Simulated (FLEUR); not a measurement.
# A series of single points on TiSe₂

System: TiSe₂ (P-3m1, 3 atoms in the cell).
Method: Kohn-Sham DFT of a periodic cell, PBE, all-electron, no spin polarisation (FLEUR MaX-R8.1 (later development tree)).

The 5 runs differ only in the geometry, by an even scaling of the cell at fixed fractional positions. The structure derives from an entry of the Crystallography Open Database.

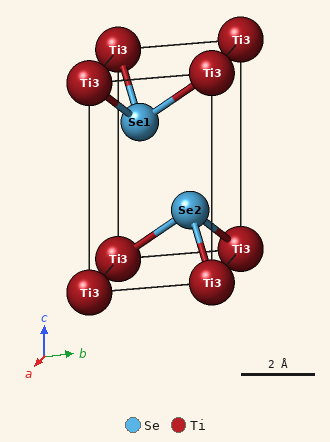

Figure 1. The structure of run 3 (ball-and-stick view of the cell of the calculation, seen slightly off an axis; atoms are numbered from 1 in the order of the input).

**Input of run 3**
```
<?xml version="1.0" encoding="UTF-8" standalone="no"?>
<fleurInput fleurInputVersion="0.39">
   <comment>
      TiSe2                                                                                               
   </comment>
   <calculationSetup>
      <cutoffs Kmax="3.5" Gmax="17.5" GmaxXC="17.5" numbands="0"/>
      <scfLoop itmax="60" minDistance="0.00001" maxIterBroyd="15" imix="Anderson" alpha="0.05" precondParam="0.0" spinf="2.0" sdNocoIR="T"/>
      <coreElectrons ctail="T" frcor="F" kcrel="0" coretail_lmax="0"/>
      <xcFunctional name="pbe" relativisticCorrections="F"/>
      <magnetism jspins="1"/>
      <soc l_soc="F" theta="0.0" phi="0.0" spav="F"/>
      <expertModes spex="0" secvar="F"/>
      <geometryOptimization l_f="F" forcealpha="1.0" forcemix="BFGS" epsdisp="0.00001" epsforce="0.00001"/>
      <ldaU l_linMix="F" mixParam="0.05" spinf="1.0"/>
   </calculationSetup>
   <cell>
      <bzIntegration valenceElectrons="44.0" mode="hist" fermiSmearingEnergy="0.00183747">
         <kPointListSelection listName="default-1"/>
         <!-- k-points included here -->
         <xi:include xmlns:xi="http://www.w3.org/2001/XInclude" href="kpts.xml"> </xi:include>
      </bzIntegration>
      <!-- symmetry operations included here -->
      <xi:include xmlns:xi="http://www.w3.org/2001/XInclude" href="sym.xml"> </xi:include>
      <bulkLattice scale="1.0000000000">
         <bravaisMatrix>
            <row-1>    6.6820715765855994     0.0000000000000000     0.0000000000000000</row-1>
            <row-2>   -3.3410357882927997     5.7868437352635045     0.0000000000000000</row-2>
            <row-3>    0.0000000000000000     0.0000000000000000    11.3459156520983981</row-3>
         </bravaisMatrix>
      </bulkLattice>
   </cell>
   <atomSpecies>
      <species name="Selenium (Se)" element="Se" atomicNumber="34">
         <mtSphere radius="2.17" gridPoints="737" logIncrement="0.017"/>
         <atomicCutoffs lmax="8" lnonsphr="6"/>
         <electronConfig flipSpins="F">
            <coreConfig>(1s1/2) (2s1/2) (2p1/2) (2p3/2) (3s1/2) (3p1/2) (3p3/2)</coreConfig>
            <valenceConfig>(3d3/2) (3d5/2) (4s1/2) (4p1/2) (4p3/2)</valenceConfig>
            <stateOccupation state="(4p1/2)" spinUp="0.666667" spinDown="0.666667"/>
            <stateOccupation state="(4p3/2)" spinUp="1.333333" spinDown="1.333333"/>
         </electronConfig>
         <energyParameters s="4" p="4" d="4" f="4"/>
         <lo type="SCLO" l="2" n="3" eDeriv="0"/>
         <lo type="SCLO" l="0" n="4" eDeriv="2"/>
         <lo type="SCLO" l="1" n="4" eDeriv="2"/>
         <lo type="SCLO" l="3" n="4" eDeriv="2"/>
      </species>
      <species name="Titanium (Ti)" element="Ti" atomicNumber="22">
         <mtSphere radius="2.17" gridPoints="737" logIncrement="0.016"/>
         <atomicCutoffs lmax="8" lnonsphr="6"/>
         <electronConfig flipSpins="F">
            <coreConfig>(1s1/2) (2s1/2) (2p1/2) (2p3/2)</coreConfig>
            <valenceConfig>(3s1/2) (3p1/2) (3p3/2) (4s1/2) (3d3/2) (3d5/2)</valenceConfig>
            <stateOccupation state="(3d3/2)" spinUp="0.400000" spinDown="0.400000"/>
            <stateOccupation state="(3d5/2)" spinUp="0.600000" spinDown="0.600000"/>
         </electronConfig>
         <energyParameters s="4" p="4" d="3" f="4"/>
         <lo type="SCLO" l="0" n="3" eDeriv="0"/>
         <lo type="SCLO" l="1" n="3" eDeriv="0"/>
         <lo type="SCLO" l="1" n="3" eDeriv="1"/>
         <lo type="SCLO" l="2" n="3" eDeriv="2"/>
         <lo type="SCLO" l="3" n="4" eDeriv="2"/>
      </species>
   </atomSpecies>
   <atomGroups>
      <atomGroup species="Selenium (Se)">
         <relPos label="                   1">-1.000/3.000 1.000/3.000 -.2552000000</relPos>
         <relPos label="                   2">1.000/3.000 -1.000/3.000 .2552000000</relPos>
         <force calculate="T" relaxXYZ="TTT"/>
      </atomGroup>
      <atomGroup species="Titanium (Ti)">
         <relPos label="                   3">.0000000000 .0000000000 .0000000000</relPos>
         <force calculate="T" relaxXYZ="TTT"/>
      </atomGroup>
   </atomGroups>
   <output dos="F" band="F" slice="F">
      <checks vchk="F" cdinf="F"/>
      <bandDOS minEnergy="-.5*Htr" maxEnergy="0.5*Htr" sigma="0.015" storeEVData="T"/>
      <vacuumDOS vacdos="F" integ="F" star="F" nstars="0" locx1="0.0" locy1="0.0" locx2="0.0" locy2="0.0" nstm="0" tworkf="0.0"/>
      <unfoldingBand unfoldBand="F" supercellX="1" supercellY="1" supercellZ="1"/>
      <plotting iplot="0" polar="F">
         <plot TwoD="T" vec1="  1.0  0.0  0.0" vec2="  0.0  1.0  0.0" vec3="  0.0  0.0  1.0" zero="  0.0  0.0  0.0" file="plot"/>
      </plotting>
      <chargeDensitySlicing numkpt="0" minEigenval="0.0" maxEigenval="0.0" nnne="0" pallst="F"/>
      <specialOutput eonly="F"/>
      <moessbauerParams electricFieldGradient="T" isomerShift="T" coreHyperfine="T" valenceHyperfine="T"/>
      <magneticCircularDichroism mcd="F" energyLo="-10.0" energyUp="0.0"/>
   </output>
  <!-- We include the file relax.xml here to enable relaxations (see documentation) -->
  <xi:include xmlns:xi="http://www.w3.org/2001/XInclude" href="relax.xml"> <xi:fallback/> </xi:include>
</fleurInput>
```

Command:
```bash
inpgen -f crystal.txt -profile veryFastHighL; fleur_MPI
```

Run 4 has the same physical settings and fractional positions; its lattice vectors (Å) are:
```
   3.582532    0.000000    0.000000
  -1.791266    3.102563    0.000000
   0.000000    0.000000    6.083009
```

**Results, with one run withheld**

```tsv
run	volume per atom (Å³)	free energy per atom, from the lowest run given (meV)
1	20.371	33.57
2	20.804	16.37
3	21.671	0.00
4	22.538	?
5	22.971	8.45
```

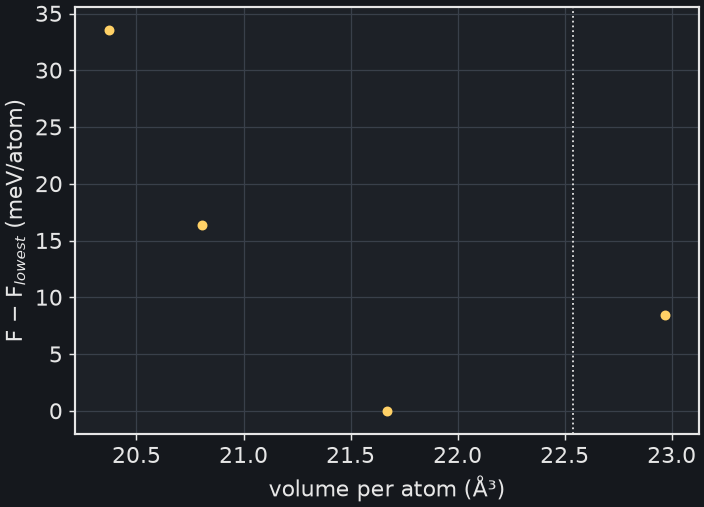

Figure 2. Free energy per atom of the runs given; the dotted line marks run 4.

What should run 4 give?

A quadratic polynomial in V^(−2/3) (the Birch–Murnaghan form), fitted to the 4 runs given, misses them by at most 0.33 meV per atom. With x = V^(−2/3) − 0.12967 Å⁻², it reads F = 2.6602 + 3589.4 x + 7.7281e+05 x² (meV per atom). At run 4 it gives 1.64 meV per atom, and the run itself gives 1.61. The fit has its minimum at 22.005 Å³ per atom, where V d²F/dV² gives 81.1 GPa. Cell shape and fractional positions are held, so this is the stiffness under even scaling; the relaxed bulk modulus wasn't computed and can be far lower in a crystal of layers, chains or molecules like this one.

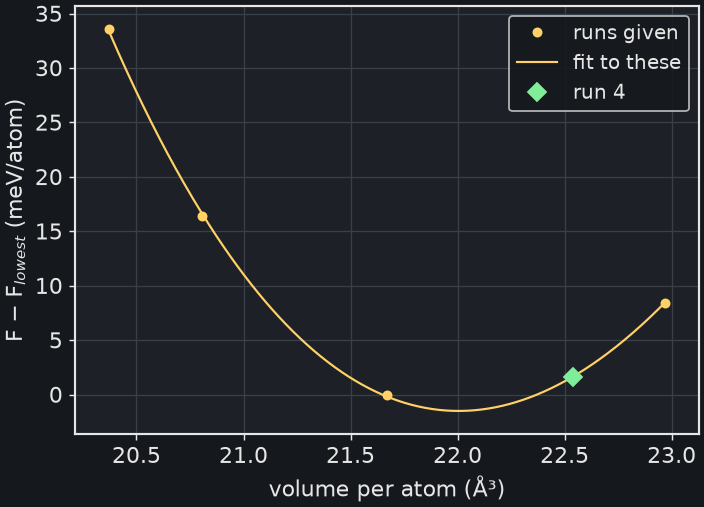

Figure 3. The fit and the withheld run.

**Output (run 4)**
```
Welcome to FLEUR        (www.flapw.de)
      MaX-Release 8.1          (www.max-centre.eu)

 ========== k-point set info ==========
 Selected k-point list: default-1
 k-point list type: mesh
 9 x 9 x 5
 Number of k points: 50

 ------------Calculation Setup---------------------------
 Number of MPI-tasks      :            1
 Number of PE/node        :            1
 Number of OMP-threads    :            1
 Most efficient MPI parallelization for:
           1           2           5          10          25          50
 Additional eigenvalue parallelization possible
 Number of basis functions:          443
 Approximate size of matrices (H+S) per k-point:         0.003 GB
 --------------------------------------------------------

 Iteration:     1   Distance:       8.44204915 me/bohr^3

 Iteration:     2   Distance:       7.23180052 me/bohr^3

 Iteration:     3   Distance:       4.34587031 me/bohr^3

 Iteration:     4   Distance:       5.75036889 me/bohr^3

 Iteration:     5   Distance:       3.32240624 me/bohr^3

 Iteration:     6   Distance:       0.53643924 me/bohr^3

 Iteration:     7   Distance:       0.54568555 me/bohr^3

 Iteration:     8   Distance:       0.18732568 me/bohr^3

 Iteration:     9   Distance:       0.08659495 me/bohr^3

 Iteration:    10   Distance:       0.02154883 me/bohr^3

 Iteration:    11   Distance:       0.01379943 me/bohr^3

 Iteration:    12   Distance:       0.00606829 me/bohr^3

 Iteration:    13   Distance:       0.00351434 me/bohr^3

 Iteration:    14   Distance:       0.00035130 me/bohr^3

 Iteration:    15   Distance:       0.00054903 me/bohr^3

 Iteration:    16   Distance:       0.00031253 me/bohr^3

 Iteration:    17   Distance:       0.00007675 me/bohr^3

 Iteration:    18   Distance:       0.00003467 me/bohr^3

 Iteration:    19   Distance:       0.00000755 me/bohr^3

 ********************************************************************
 Run finished successfully
 Stop message:
   all done
 ********************************************************************
```

Run times: 5 timed runs behind this (PBE equation of state; inputs of 3 atoms) took 57 to 71 s of wall time each (median 63 s), on one thread of Arm Neoverse V1. The hosts were shared, so the times are rough.
